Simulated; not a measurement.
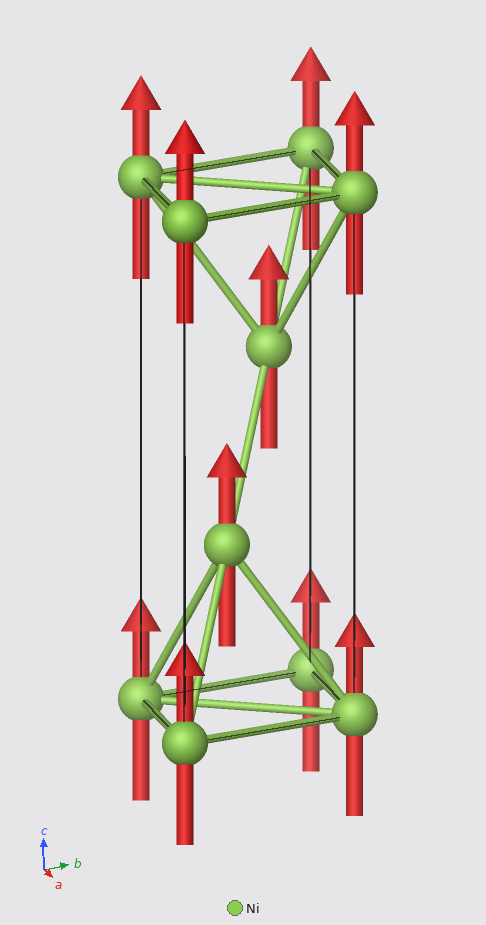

An orthographic ball-and-stick view of the structure, slightly off an axis. The edges of the cell (the run's own, in a reduced setting) are marked. Arrows are the site magnetic moments above 0.25 μB; longer means larger, and red and blue are up and down (without spin-orbit coupling the axis itself is arbitrary).

This is the state reached for Ni. Calculation details: DFT PBE, scalar-relativistic, plane waves, PAW; a cutoff energy of 420 eV, k-points about 0.36 Å⁻¹ apart, Gaussian smearing of 0.1 eV, collinear spins.

**What is the magnetic arrangement?**

Ferromagnetic (within this cell). Site moments: 3 Ni +0.7 μB. The net spin moment of the whole cell is 1.9 μB.

Starting structure: a structure based on an entry of the Materials Project. The cell was then strained or its atoms displaced on purpose. It went into a calculation with the program.

At this level of theory the cell isn't at rest (compressed, at 6 GPa), so its distances can differ from those at equilibrium, the more so the softer the solid, and its magnetic state may change on relaxation.

The PBE single point behind this (3 atoms in its input) needed 41 s of wall time on 4 threads of Arm Neoverse V1, with a peak memory of 1.2 GiB. Command: `dft run input.yaml --threads 4 --pin off --max-ram 8192MiB --backend cpu --events-out ev --progress --plain --runs-dir out`. The host was shared, so the time is rough. The program was a development build.
